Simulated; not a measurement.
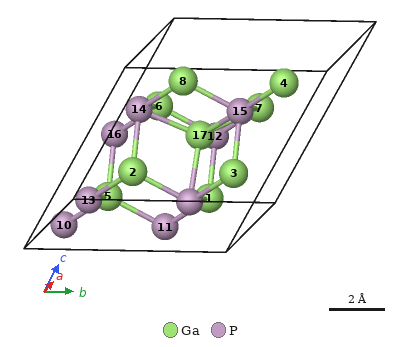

A defect cell of composition Ga$_{9}$P$_{8}$, before the relaxation. A ball-and-stick model of the cell of the calculation, reduced to other axes (origin shifted), seen from a free direction. Lengths and directions refer to the drawn axes.

Case: Ga interstitial, charge +0, atoms relaxed.

The calculation used DFT PBE, scalar-relativistic, plane waves, PAW.

The input:
```yaml
crystal:
  lattice:
    - [-5.5051169764, 5.5051169764, 0.0]
    - [-5.5051169764, 0.0, 5.5051169764]
    - [0.0, 5.5051169764, 5.5051169764]
  atoms:
    - { symbol: Ga, position: [1.0, 1.0, 0.5] }
    - { symbol: Ga, position: [0.5, 1.0, 0.5] }
    - { symbol: Ga, position: [1.0, 0.5, 0.5] }
    - { symbol: Ga, position: [1.0, 1.0, 0.0] }
    - { symbol: Ga, position: [0.5, 0.5, 0.5] }
    - { symbol: Ga, position: [0.5, 1.0, 0.0] }
    - { symbol: Ga, position: [1.0, 0.5, 0.0] }
    - { symbol: Ga, position: [0.5, 0.5, 0.0] }
    - { symbol: P, position: [0.875, 0.875, 0.375] }
    - { symbol: P, position: [0.375, 0.875, 0.375] }
    - { symbol: P, position: [0.875, 0.375, 0.375] }
    - { symbol: P, position: [0.875, 0.875, 0.875] }
    - { symbol: P, position: [0.375, 0.375, 0.375] }
    - { symbol: P, position: [0.375, 0.875, 0.875] }
    - { symbol: P, position: [0.875, 0.375, 0.875] }
    - { symbol: P, position: [0.375, 0.375, 0.875] }
    - { symbol: Ga, position: [0.7602364316, 0.7375524516, 0.7832874517], spin: 1.0 }
basis:
  ecutwfc: 420
  xc_grid: 2
kpoints:
  mp_grid: { grid: [2, 2, 2], shift: [0.0, 0.0, 0.0] }
hamiltonian:
  xc: pbe
scf:
  occupations: { method: gaussian, width: 0.02 }
output:
  forces: true
  stress: false
  eigenvalues: true
  populations: true
  write_density: true
  write_potential: true
  elf: true
  volumetric_format: npy
magnetization:
  spin_polarized: true
relax:
  adjacent_minimum: "off"
  f_tol: 0.02
  max_steps: 60
```

Launched with:
```bash
dft run input.yaml --threads 4 --pin off --max-ram 10240MiB --backend cpu --events-out ev --progress --plain --runs-dir out
```

**Where does the relaxation end?**

After 4 geometry steps the energy has fallen by 0.664 eV per cell of the calculation. The largest force component goes from 2.1 to 0.0074 eV/Å. The atom that moves furthest is Ga17 (0.25 Å along [3 −1 −3]). Largest moves by element: Ga 0.25 Å, P 0.08 Å. The cell stays as it was. Near-neighbour distances that change, for instance: Ga7–Ga17 2.516 → 2.823 Å, P12–Ga17 2.193 → 2.448 Å, P9–Ga17 2.600 → 2.449 Å, P15–Ga17 2.319 → 2.450 Å. Among the angles between lasting bonds that change: P12–Ga17–P15 119.2° → 109.6°, P9–Ga17–P14 100.5° → 109.4°, Ga4–P14–Ga17 174.0° → 179.9°. The program noted that the starting moments weren't kept. The run may lie on a higher electronic state than the lowest, so the end point isn't shown to be the ground-state structure. Cost: 100 s on 4 threads of Intel(R) Xeon(R) Platinum 8259CL CPU @ 2.50GHz (Skylake/Cascade Lake), on a shared host, peak memory 1.3 GiB.

History of the run:

```
step  E − E(0), meV/atom  largest force component, eV/Å
   0                0.00                         2.0800
   1              -29.98                         1.0923
   2              -38.81                         0.0790
   3              -39.01                         0.0469
   4              -39.06                         0.0074
```

After the run, drawn alike:

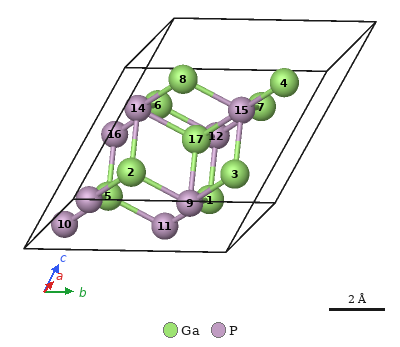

Limits of the set-up: the k-point mesh may be coarse for a cell with partly filled bands; the periodic images lie only 7.8 Å apart, so the values are limited by the cell's size.
